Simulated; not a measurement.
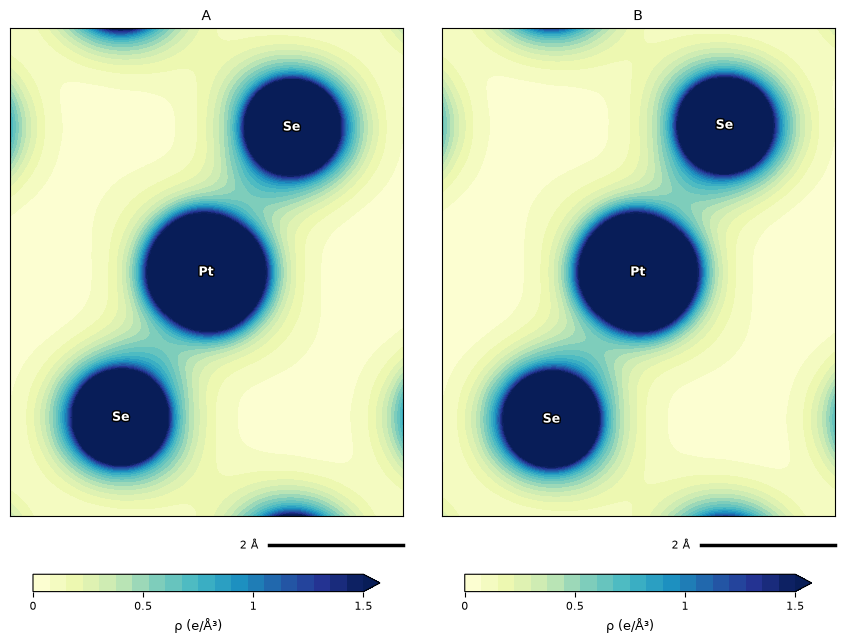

PtSe2. The valence electron density of two cells that differ in size, on the (110) plane of each (indices in the axes of the calculation cell), at one length scale and on one colour scale: B has 21.5 Å³ an atom and A 20.7.

Computed with Kohn-Sham DFT of a periodic cell, PBE, built-in PAW.

The density is the valence pseudo-density of a PAW calculation; it isn't the true density close to the nuclei.

**What changes from the larger cell to the smaller?**

From the larger cell to the smaller, the shortest Pt–Se contact goes from 2.54 to 2.51 Å, and the density at its midpoint from 0.55 to 0.58 e/Å³; the pressure goes from −0.1 to 4.5 GPa.

Time and hardware: of two timed runs behind this (PBE single point), the shorter took 5.5 s of wall time and the longer 5.8 s, on one thread of Intel Xeon at 2.3 GHz. Shared hosts; development build.
